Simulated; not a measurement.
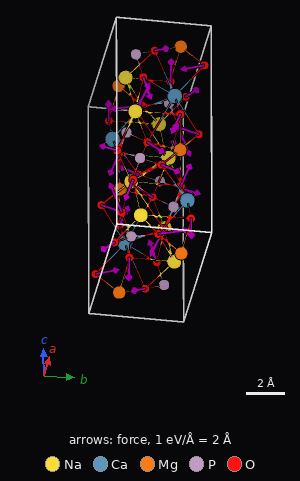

Starting geometry of solid Na₂CaMgP₂O₈ (set up in P2_1/c) with the computed forces as purple arrows. The picture is a ball-and-stick view of the cell of the calculation, seen from a free direction.

Level of theory: DFT, PBE, plane-wave PAW, default files, scalar-relativistic. (plane-wave cutoff 420 eV; k-point mesh 3 × 5 × 2; occupations fermi dirac; smearing width 0.02 eV; no spin polarisation; atoms relaxed in a fixed cell; force threshold 0.02 eV/Å; at most 60 steps)

Q: Is this structure relaxed? If not, where do the atoms go?

A: It isn't relaxed: the largest force vector, on O atoms, is 1.00 eV/Å. The final displacements have little in common with the starting forces (cosine between the two patterns 0.11). The largest moves, 0.22 Å, are those of O atoms. Largest moves by element: O 0.22 Å, Na 0.16 Å, Ca 0.13 Å, P 0.07 Å, Mg 0.05 Å. The cell doesn't change. Near-neighbour distances that change, for instance: Ca–O 3.008 → 3.271 Å, Ca–O 2.930 → 2.699 Å, Na–O 3.168 → 2.974 Å, Na–O 2.704 → 2.869 Å. Bond angles that change, for instance: Mg–O–P 166.2° → 155.5°, Na–O–Na 157.6° → 147.0°, Na–O–P 144.7° → 134.5°. The space group stays P2_1/c (No. 14). Over 7 accepted moves (9 points after the start) the energy falls by 5.6 meV per atom. Largest force component: 0.92 eV/Å at the start, 0.016 eV/Å at the end. The line search rejected the trial steps at points 6, 8 of the run, counted from 0.

Run time: the run behind this (56 atoms in its input) needed 4.5 min (wall time) on 4 threads of AMD EPYC 7R43 (Zen 3), with a peak memory of 3.9 GiB. Command: `dft run input.yaml --threads 4 --pin off --max-ram 8192MiB --backend cpu --events-out ev --progress --plain --runs-dir out`. The host was shared, and the program was a development build.
